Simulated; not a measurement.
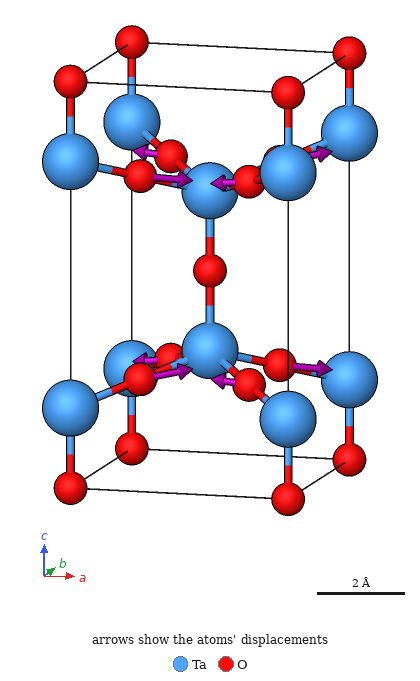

Normal modes of crystalline Ta2O5, space group I4/mmm (No. 139), at the zone centre. The optical levels lie at 178i, 72i, 25 (×2), 164 (×2), 278, 282 (×3), 291 (×2), 469, 586, 616 (×2), 744, 1038 cm⁻¹. One mode is drawn. Displacements are drawn as purple arrows; their common scale and sign are arbitrary. A ball-and-stick model of the conventional cell (2 times the calculation's cell), seen slightly off an axis. Lengths and directions refer to the drawn axes.

These are results of DFT PBEsol, scalar-relativistic, plane waves, PAW, not measurements. Settings: plane-wave cutoff 420 eV; k-point mesh 8 × 8 × 8; occupations gaussian; smearing width 0.05 eV; no spin polarisation.

Frequencies are those without the non-analytic (LO–TO) term.

Which of these frequencies is the drawn mode's?

The level at 616 cm⁻¹. This is the E_u mode (doubly degenerate; one member of the set is drawn), optical level 10 of 12, counted from below (2 lower levels are imaginary, so the structure is unstable), infrared-active by symmetry. The O (2a) atoms hardly move; of the bonds it mainly stretches O–Ta, some lengthening while others shorten; the kinetic energy is shared as O 98 %, Ta 2 %.

Timing: a run of the PBEsol phonon calculation behind this took 5 min of wall time on 2 threads of Arm Neoverse N1, with a peak memory of 1.1 GiB. Command: `dft run input.yaml --threads 2 --pin off --max-ram 5120MiB --backend cpu --events-out ev --progress --plain --runs-dir out`. The host was shared with other jobs. The program was a development build.
